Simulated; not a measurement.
System: FeSi₂ (space group P4/mmm).

Method: all-electron LAPW DFT, collinear spins; energies at scaled volumes of the given cell, shape and fractions fixed, counted from the fit's minimum, third-order Birch-Murnaghan fit. All runs: collinear spin.

- k mesh: 10×10×5
- occupations: Fermi–Dirac
- smearing width: 0.05 eV
- potentials: all electron LAPW, scalar relativistic

Predict the pressure against volume, with one curve for each functional. The cases: PBEsol; LDA; r2SCAN.

The fitted equilibrium volumes, smallest first, are LDA 11.957, PBEsol 12.216, r2SCAN 12.253 Å³/atom. The fitted bulk moduli, smallest first, are PBEsol 203.6, r2SCAN 206.6, LDA 213.9 GPa. For PBEsol, the pressure falls from 12.42 GPa at volume 11.57 Å³/atom to −11.50 GPa at 13.05 Å³/atom, and changes sign near 12.22 Å³/atom. For LDA, the pressure falls from 7.47 GPa at volume 11.57 Å³/atom to −15.24 GPa at 13.05 Å³/atom, and changes sign near 11.96 Å³/atom. For r2SCAN, the pressure falls from 13.35 GPa at volume 11.57 Å³/atom to −11.34 GPa at 13.05 Å³/atom, and changes sign near 12.26 Å³/atom.

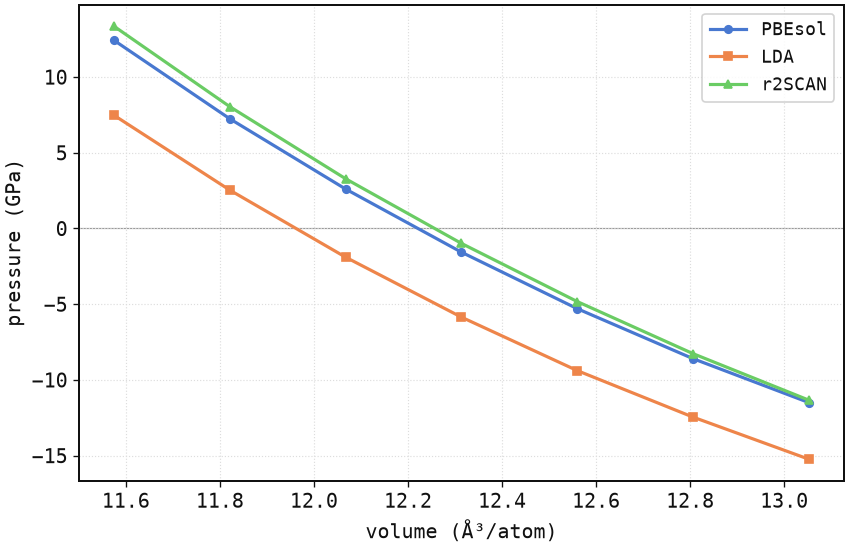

Note: the program warns: seeded moment not kept; shape and atomic fractions are frozen while scaling, which makes layered, chain and framework solids too stiff.

Wall times with 3 atoms in the input: LDA equation of state, 94 s; PBEsol equation of state, 99 s; r2SCAN equation of state, 2.7 min. They ran on 4 threads of Arm Neoverse V1. The times give a sense of scale, and aren't a controlled comparison. The hosts were shared, and the program was a development build.
